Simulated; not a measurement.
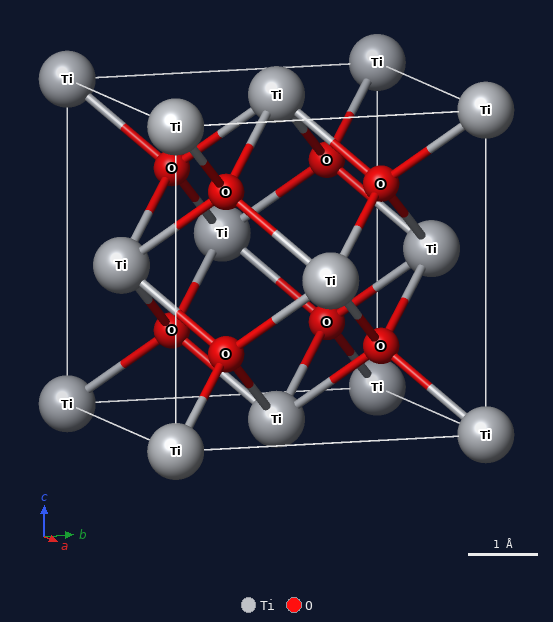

*The input geometry (ball-and-stick view of the cell 4 times as large as that of the calculation, set on its symmetry axes, seen slightly off an axis).*

# Geometry relaxation of TiO$_{2}$

- system: TiO$_{2}$ (Fm-3m, 3 atoms in the cell)
- method: DFT r2SCAN, scalar-relativistic, plane waves, PAW, no spin polarisation

The structure was made by swapping elements on the sites of another compound; it need not be a known phase. It belongs to a series of runs on one base structure; here: Zr -> Ti on all its sites, cell and atoms relaxed.

The program's output
```
Engine: dft, x86_64-unknown-linux-gnu
Pseudopotentials: kind: paw
Pseudopotential: Ti, paw, valence charge 12, recommended cutoff 500 eV (meta_gga), Ti.paw
Pseudopotential: O, paw, valence charge 6, recommended cutoff 500 eV (meta_gga), O.paw
Functional definition: r2SCAN
  parameter k0 = 0.174
  parameter k1 = 0.065
  parameter a1 = 4.9479
  exchange = r2scan_x(k0 = k0, k1 = k1, a1 = a1)
  correlation = r2scan_c
Crystal: 3 atoms, lattice volume = 27.538 Å³
Basis set: ecut = 500 eV, 725 PW (Γ), exchange–correlation on 100×100×100 points (64 copies of the dense FFT grid, shifted against one another)
Bands: 16, of which v1, the nominal top of the filled ones, is band 12 counted from 1 (11 counted from 0)
Symmetry: 48 space group operations
Space group: Fm-3m (ITA 225), of the structure as read, at distance tolerance 3.0e-5 Å
k-points: 47 of 1000
Non-local potential: Ti, projectors of the file, l = 0: 3, l = 1: 2, l = 2: 3, l = 3: 1
Non-local potential: O, projectors of the file, l = 0: 2, l = 1: 2, l = 2: 1
PAW form: soft (Blöchl's): semilocal exchange-correlation on the pseudo side does not see the compensation charge
PAW frozen core: Ti, regenerated for the run's functional (the file was generated under x = pbe(κ = 0.804, μ = 0.2195149727645171), c = pbe(β = 0.06672455060314922))
PAW frozen core: O, regenerated for the run's functional (the file was generated under x = pbe(κ = 0.804, μ = 0.2195149727645171), c = pbe(β = 0.06672455060314922))
PAW one-centre angular grid: Ti, 590 points (default); XC on 160 Gauss nodes
PAW one-centre angular grid: O, 302 points (default); XC on 160 Gauss nodes
Initial density: superposition of atomic densities (neutral atoms: chi_scale 0, normalization atom), corrected by the library's trained network
Initial wavefunctions: pseudopotential atomic-orbital guess
Functional: x = r2scan, c = r2scan; τ floored in thin density (d = 2e-4 eV/Å³)
SCF iter   1: F=—  HF=-3645.445873 eV  |F-HF|=—  |Δ(HF+E_count)|=         —  Δρ=3.41e-2  dr2=3.71e-1  dr2_τ=2.21e-1  ethr=1.77e-3  ⟨swp⟩=5.7  Hψ=3409  notcnv=0
preconditioner: auto → none  [insulator: Δε(μ)=2.043 eV  Ē_g=11.097 eV  σ=0.020 eV  W_gap=1.00  n_scr=14 (ndim 8)  ℏωp=28.3 eV  f_vac=0.020  D(μ)=0.00/eV (n_scr^D=0)  ε∞_Penn≈7.5]
SCF iter   2: F=—  HF=-3645.613341 eV  |F-HF|=—  |Δ(HF+E_count)|=   1.67e-1  Δρ=5.42e-2  dr2=8.01e-1  dr2_τ=8.42e-2  ethr=1.55e-3  ⟨swp⟩=3.4  Hψ=1869  notcnv=0
SCF iter   3: F=—  HF=-3645.487076 eV  |F-HF|=—  |Δ(HF+E_count)|=   1.26e-1  Δρ=1.50e-2  dr2=4.80e-2  dr2_τ=1.77e-3  ethr=1.55e-3  ⟨swp⟩=2.0  Hψ=1146  notcnv=0
SCF iter   4: F=—  HF=-3645.483022 eV  |F-HF|=—  |Δ(HF+E_count)|=   4.05e-3  Δρ=7.74e-3  dr2=1.83e-2  dr2_τ=1.01e-3  ethr=2.00e-4  ⟨swp⟩=2.0  Hψ=875  notcnv=0
SCF iter   5: F=—  HF=-3645.479682 eV  |F-HF|=—  |Δ(HF+E_count)|=   3.34e-3  Δρ=1.04e-3  dr2=3.51e-4  dr2_τ=1.56e-5  ethr=7.62e-5  ⟨swp⟩=2.0  Hψ=1136  notcnv=0
SCF iter   6: F=—  HF=-3645.479636 eV  |F-HF|=—  |Δ(HF+E_count)|=   4.64e-5  Δρ=9.51e-5  dr2=1.07e-6  dr2_τ=3.26e-7  ethr=1.46e-6  ⟨swp⟩=2.3  Hψ=1209  notcnv=0
SCF iter   7: F=—  HF=-3645.479637 eV  |F-HF|=—  |Δ(HF+E_count)|=   1.29e-6  Δρ=7.05e-5  dr2=1.58e-6  dr2_τ=6.97e-8  ethr=4.17e-10  ⟨swp⟩=6.6  Hψ=3676  notcnv=0
SCF iter   8: F=-3645.479637 eV  HF=-3645.479637 eV  |F-HF|=1.51e-9  |Δ(HF+E_count)|=   2.28e-7  Δρ=2.67e-6  dr2=2.01e-9  dr2_τ=1.67e-10  ethr=4.17e-10  ⟨swp⟩=3.1  Hψ=2824  notcnv=0
SCF 1 converged in 8 iterations: F = -3645.479637 eV  dr2 = 2.01e-9
  greatest PAW one-centre occupation: 0.999 electrons in one spin orbital (limit 2), on the Ti atom at site 0 (counted from 0), in its partial waves of l = 0
relax step   1: F+E_penalty+E_count = -3645.47963694 eV  Δ(F+E_penalty+E_count) = +0.000e0 eV  max|allowed force component| = 1.234e-17 eV/Å  Δτ_max = 0.0000 Å  P = +0.022 GPa  Ω = 27.538 Å³  (8 SCF iters, dr2 threshold 1.00e-7 eV, accepted)
Initial density: handed on by an earlier stage of this run
Initial wavefunctions: pseudopotential atomic-orbital guess (no wavefunctions were taken with the density)
iter 1 solved again at ethr=1.01e-8 eV; its pass at ethr=3.10e-3 eV (dr2=2.43e-6 eV) is discarded
SCF iter   1: F=—  HF=-3645.479637 eV  |F-HF|=—  |Δ(HF+E_count)|=         —  Δρ=2.60e-6  dr2=1.99e-9  dr2_τ=1.55e-10  ethr=1.01e-8  ⟨swp⟩=3.2  Hψ=5433  notcnv=0
preconditioner: auto → none  [insulator: Δε(μ)=1.508 eV  Ē_g=10.595 eV  σ=0.020 eV  W_gap=1.00  n_scr=14 (ndim 8)  ℏωp=28.3 eV  f_vac=0.025  D(μ)=0.00/eV (n_scr^D=0)  ε∞_Penn≈8.1]
SCF iter   2: F=—  HF=-3645.479637 eV  |F-HF|=—  |Δ(HF+E_count)|=   2.48e-9  Δρ=3.73e-6  dr2=3.78e-9  dr2_τ=3.69e-10  ethr=8.28e-12  ⟨swp⟩=2.2  Hψ=1325  notcnv=0
SCF iter   3: F=-3645.479637 eV  HF=-3645.479637 eV  |F-HF|=7.73e-12  |Δ(HF+E_count)|=  6.96e-10  Δρ=5.48e-7  dr2=4.01e-11  dr2_τ=7.79e-12  ethr=1.00e-12  ⟨swp⟩=3.1  Hψ=3097  notcnv=0
SCF 2 converged in 3 iterations: F = -3645.479637 eV  dr2 = 4.01e-11
relax step   2: F+E_penalty+E_count = -3645.47963694 eV  Δ(F+E_penalty+E_count) = -1.280e-9 eV  max|allowed force component| = 1.234e-17 eV/Å  Δτ_max = 0.0000 Å  P = +0.022 GPa  Ω = 27.538 Å³  stress off target by 2.21e-2 GPa  SCF on the basis re-selected at this cell (its energy is not comparable with the rows above)  (3 SCF iters)
```

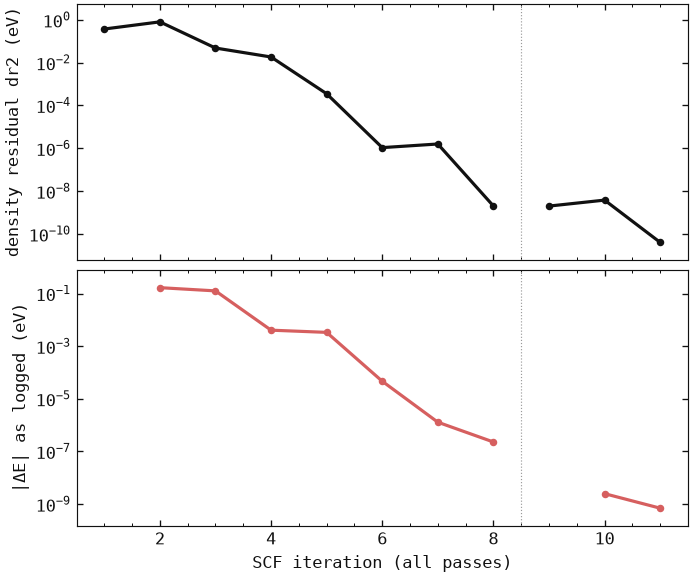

*Convergence of the self-consistent field: density residual dr2 and size of the energy change against the SCF iteration. The dotted lines part the SCF passes of the relaxation: geometry steps, rejected trials and re-solves on a re-selected basis.*

The passes take 8 and 3 iterations.

```
basis re-selected at this cell: Δ(F+E_penalty+E_count) = -1.280e-9 eV, ΔP = +0.000 GPa vs the last step (what re-selecting the basis moved, of the pressure what is left beyond the Pulay correction that the steps carried, after the strain that the cell walked since its last selection, with what the two solves' SCF thresholds leave and, on support functions, any second-order correction that the steps lacked; it is no measure of the basis error at this ecutwfc). This SCF's stress stands 2.21e-2 GPa from its target on what of the cell is left free (relax.cell.stress_tol is 1.00e-1 GPa) and its largest allowed force component is 1.23e-17 eV/Å (relax.f_tol is 1.00e-2 eV/Å): within both
SCF converged after 3 iterations
Free energy (F): -3645.479637 eV
Harris-Foulkes:  -3645.479637 eV  (|F-HF|=7.73e-12)
Internal energy: -3645.479637 eV  (E = F + TS)
E sigma→0 (E₀):  -3645.479637 eV
Fermi energy:    12.713542 eV
--- Per-component energies (eV) ---
  E_band       = -162.852843
  E_kinetic    = 626.958804
  E_local      = -1288.697488  (includes V_loc(G=0)·N_el)
  E_nonlocal   = 96.558566
  E_hartree    = 487.943318
  E_xc         = -242.301048
  E_vxc        = -347.471556  (∫ρ·V_xc dr)
  E_paw        = -1373.450876  (= ΣΔE_a)
  E_vpaw       = -248.612135  (= ΣTr[D̂ρ^β])
  E_aug_tail   = 0.001939  (compensation charges beyond the density's cutoff)
  E_vtau       = 22.522387  (kinetic-family band-sum trace: ∫τ·v_τ [+ j·A + Jᵃ·Aᵃ] dr)
  E_ewald      = -1952.175513
  E_core_change = -0.317339  (= ΣΔE_core)
  E_smearing   = -0.000000  (= −TS)
  E_closure    = 0.000000  (closes the sum)
  Σ components = -3645.479637   (vs F -3645.479637, Δ=0.00e0)
--- Forces (eV/Å), atoms counted from 1 ---
  atom   1  Ti    -0.00000000     0.00000000     0.00000000
  atom   2  O      0.00000000    -0.00000000    -0.00000000
  atom   3  O     -0.00000000    -0.00000000     0.00000000
  max |Σ_I F_I| component: 3.01e-17 eV/Å
--- Stress (GPa, compression-positive) ---
        0.022101       0.000000       0.000000
       -0.000000       0.022101      -0.000000
        0.000000       0.000000       0.022101
  P = ⅓ Tr σ = 0.0221 GPa (0.221 kbar)
--- Band table (eV; the first three rows and the last of 47) ---
  k-point 0: bands = ["-48.0732", "-23.0835", "-23.0835", "-23.0835", "-8.8292", "-4.9889", "5.7811", "5.7811", "5.7811", "11.0495", "11.0495", "11.0495", "13.4673", "13.4673", "17.6815", "17.6815"]
  k-point 1: bands = ["-48.0710", "-23.1095", "-23.0865", "-23.0865", "-8.7067", "-5.1308", "5.8774", "5.8774", "6.0549", "10.7674", "10.7826", "10.7826", "13.6681", "13.6681", "17.3812", "17.5840"]
  k-point 2: bands = ["-48.0651", "-23.1766", "-23.0942", "-23.0942", "-8.3723", "-5.4868", "6.1408", "6.1408", "6.7555", "10.1028", "10.2490", "10.2490", "13.9691", "13.9691", "16.6039", "17.3829"]
  k-point 46: bands = ["-48.0419", "-23.2922", "-23.2299", "-23.1607", "-6.7440", "-6.6581", "5.3659", "6.1924", "8.1020", "8.9188", "9.9346", "11.7279", "14.1965", "14.4901", "15.3839", "15.7385"]
--- Relaxed structure (1 steps of the walk, 1 accepted, 1 SCFs on fresh bases) ---
  F+E_penalty+E_count = -3645.47963694 eV   max|allowed force component| = 1.234e-17 eV/Å   (the final SCF, on the basis selected at the relaxed cell)
  cell:  # Å, volume = 27.5376 Å³
    - [0.0, 2.3968026946, 2.3968026946]
    - [2.3968026946, 0.0, 2.3968026946]
    - [2.3968026946, 2.3968026946, 0.0]
  atoms:
    - { symbol: Ti, position: [0.0, 0.0, 0.0] }
    - { symbol: O, position: [0.25, 0.25, 0.25] }
    - { symbol: O, position: [0.75, 0.75, 0.75] }
```

Trajectory as extended XYZ (Å, eV, eV/Å), 2 frames, from step=1 to step=2
```
3
Lattice="0.0000 2.3968 2.3968 2.3968 0.0000 2.3968 2.3968 2.3968 0.0000" Properties=species:S:1:pos:R:3:forces:R:3 step=1 energy=-3645.47964 pressure_GPa=0.02
Ti    0.0000    0.0000    0.0000    0.0000   0.0000   0.0000
O     1.1984    1.1984    1.1984    0.0000   0.0000   0.0000
O     3.5952    3.5952    3.5952    0.0000   0.0000   0.0000
3
Lattice="0.0000 2.3968 2.3968 2.3968 0.0000 2.3968 2.3968 2.3968 0.0000" Properties=species:S:1:pos:R:3:forces:R:3 step=2 energy=-3645.47964 pressure_GPa=0.02
Ti    0.0000    0.0000    0.0000    0.0000   0.0000   0.0000
O     1.1984    1.1984    1.1984    0.0000   0.0000   0.0000
O     3.5952    3.5952    3.5952    0.0000   0.0000   0.0000
```

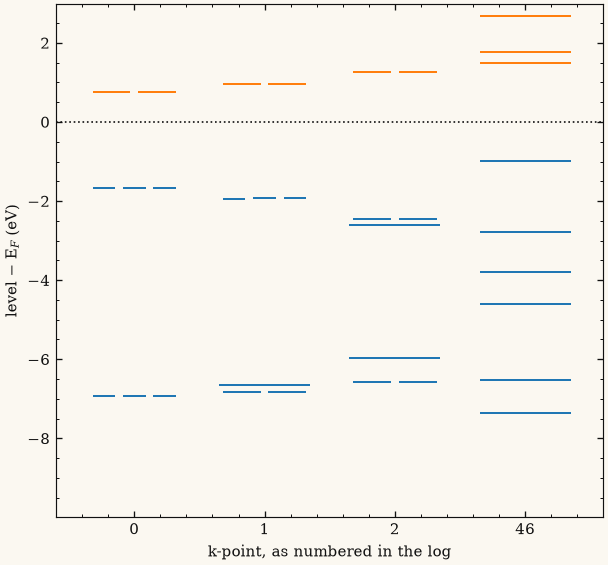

*Kohn–Sham levels near the Fermi level (dotted) at the few k-points that the log prints; levels within 0.02 eV of each other stand side by side.*

Among these points the highest filled and lowest empty levels are 1.74 eV apart; the gap on the full mesh, 1.51 eV, has an edge at a point that isn't printed.

The run was set up as follows.

Input file
```yaml
crystal:
  lattice:
    - [0.0, 2.3968026946, 2.3968026946]
    - [2.3968026946, 0.0, 2.3968026946]
    - [2.3968026946, 2.3968026946, 0.0]
  atoms:
    - { symbol: Ti, position: [0.0, 0.0, 0.0] }
    - { symbol: O, position: [0.25, 0.25, 0.25] }
    - { symbol: O, position: [0.75, 0.75, 0.75] }
basis:
  ecutwfc: 500
kpoints:
  mp_grid: { grid: [10, 10, 10] }
hamiltonian:
  xc: r2scan
scf:
  occupations: { method: gaussian, width: 0.02 }
output:
  forces: true
  stress: true
  eigenvalues: true
relax:
  adjacent_minimum: "off"
  f_tol: 0.01
  max_steps: 60
  cell: { stress_tol: 0.1 }
```

Command:
```bash
dft run input.yaml --threads 2 --pin off --max-ram 5120MiB --backend cpu --events-out ev --progress --plain --runs-dir out
```

Summary

| quantity | value |
| --- | --- |
| outcome | converged |
| space group (tolerance 0.01 Å) | Fm-3m (225) |
| electrons treated | 24 |
| free energy | −3645.4796 eV |
| Fermi energy | 12.714 eV |
| gap on the k-point mesh | 1.51 eV |
| pressure | 0.02 GPa |
| final volume | 27.54 Å³ |
| largest force (length of the vector) at the end | under 0.001 eV/Å |
| final cell | a = 3.390 Å, b = 3.390 Å, c = 3.390 Å, α = 60.00°, β = 60.00°, γ = 60.00° |
| hardware | 2 threads of Intel Xeon @ 2.90GHz (Ice Lake), 192 GiB of memory available, shared host |
| wall time | 3.9 s (CPU time 6.9 s) |
| peak memory | 0.45 GiB |
